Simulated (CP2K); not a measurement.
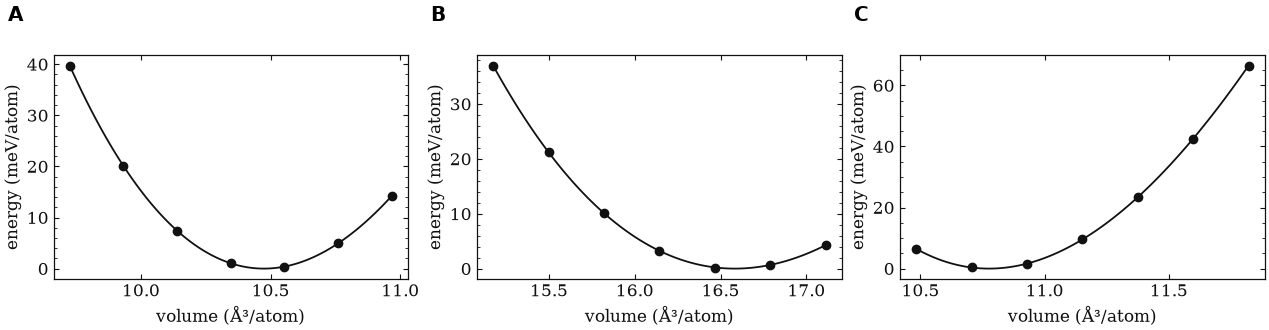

Each panel shows the energy against volume for one of these solids: HfO₂, Fm-3m (No. 225); P, R-3m (No. 166); SiC, F-43m (No. 216).

Method: DFT in Gaussian orbitals with a plane-wave density, no spin polarisation; energies at scaled volumes of the given cell, shape and fractions fixed, counted from the fit's minimum, third-order Birch-Murnaghan fit (CP2K 2026.2). Level: PBE.

Which panel belongs to which solid?

Answer. A is SiC (energy from 0.39 meV/atom to 39.74 meV/atom, V0 10.47 Å³/atom, B0 211 GPa); B is P (energy from 0.21 meV/atom to 37.00 meV/atom, V0 16.58 Å³/atom, B0 85.3 GPa); C is HfO₂ (energy from 0.37 meV/atom to 66.47 meV/atom, V0 10.78 Å³/atom, B0 248 GPa).

For P, limits of the calculation: shape and atomic fractions are frozen while scaling, which makes layered, chain and framework solids too stiff.

Cost: 3 timed runs behind this (PBE equation of state; inputs of 2 to 3 atoms) took 2.2 to 6.6 min of wall time each, on one thread of Arm Neoverse V1 or Arm Neoverse V2. The hosts were shared with other jobs.
